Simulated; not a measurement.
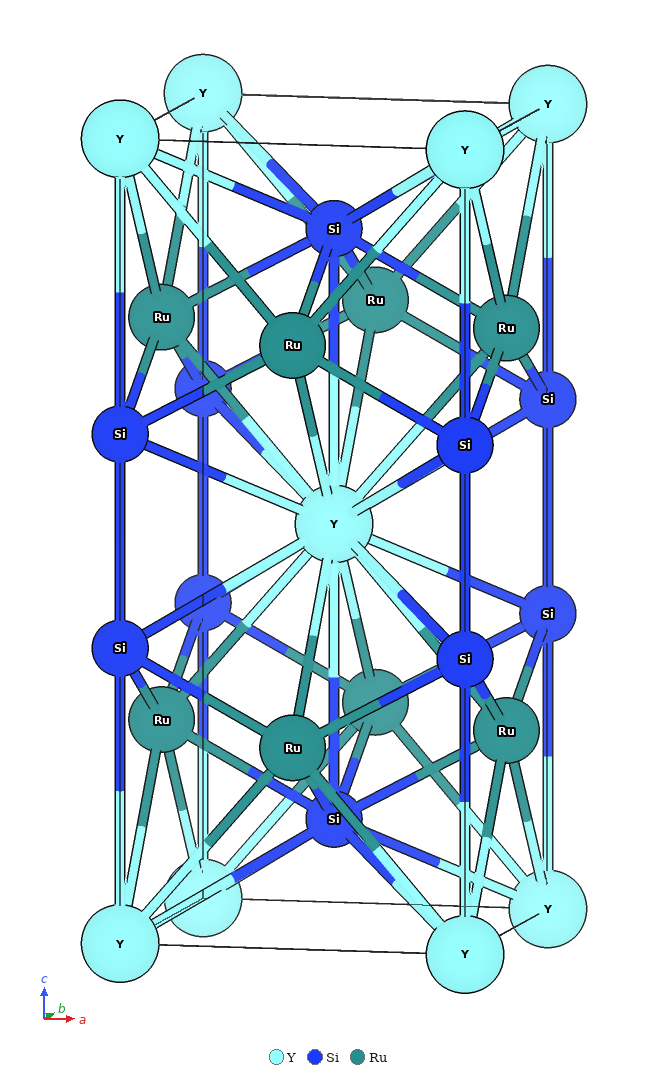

The crystal in a ball-and-stick representation, seen slightly off an axis. Thin lines show the conventional unit cell, with boundary atoms drawn in all their periodic places. Cell: a = 4.17 Å, b = 4.17 Å, c = 9.54 Å, α = 90.00°, β = 90.00°, γ = 90.00°.

Origin of the cell: a structure as deposited in the Crystallography Open Database. Earlier steps of the study, as a rule a relaxation of our own, may have changed the cell and positions, so they can lie some per cent off the listed ones. A calculation with the program used it as input.

What is this?

Formula: YSi2Ru2. It belongs to space group I4/mmm (No. 139) and has a body-centred tetragonal lattice. The structure is of the kind named ThCr₂Si₂ type. The cell comprises 2 formula units: 2 Y, 4 Si, 4 Ru.

Computational set-up: unnamed code, DFT r2SCAN, scalar-relativistic, plane waves, PAW, a kinetic-energy cutoff of 500 eV, k-points about 0.18 Å⁻¹ apart, Gaussian smearing of 0.1 eV, no spin polarisation.

What is the band gap, if any?

No gap: in this calculation bands cross the Fermi level.

State the Bader charges by element.

Y +1.81 e; Si +0.25 e; Ru -1.16 e.

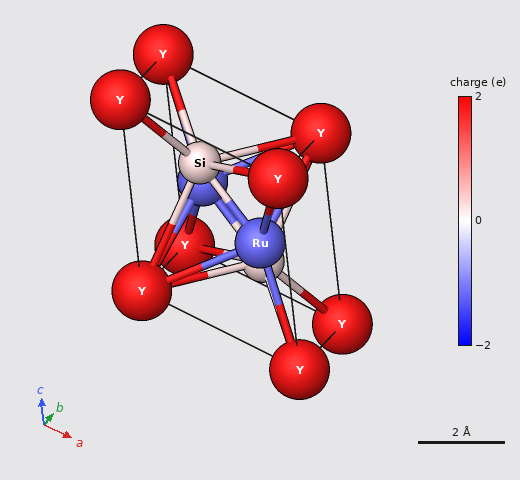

The atoms coloured by those charges. The run's cell of 5 atoms is drawn in a reduced setting, so axes and origin can differ from the first picture.

Are forces and stress small enough to call this relaxed?

Yes. All forces vanish to within 0.01 eV/Å. The pressure is 0.0 GPa, close to zero.

Time and hardware: the r2SCAN single point behind this (5 atoms in its input) took 3.7 min of wall time on one thread of Arm Neoverse V1, with a peak memory of 1.5 GiB. Command: `dft run input.yaml --threads 1 --pin off --max-ram 2560MiB --backend cpu --events-out ev --progress --plain --runs-dir out`. The host was shared, and the program was a development build.
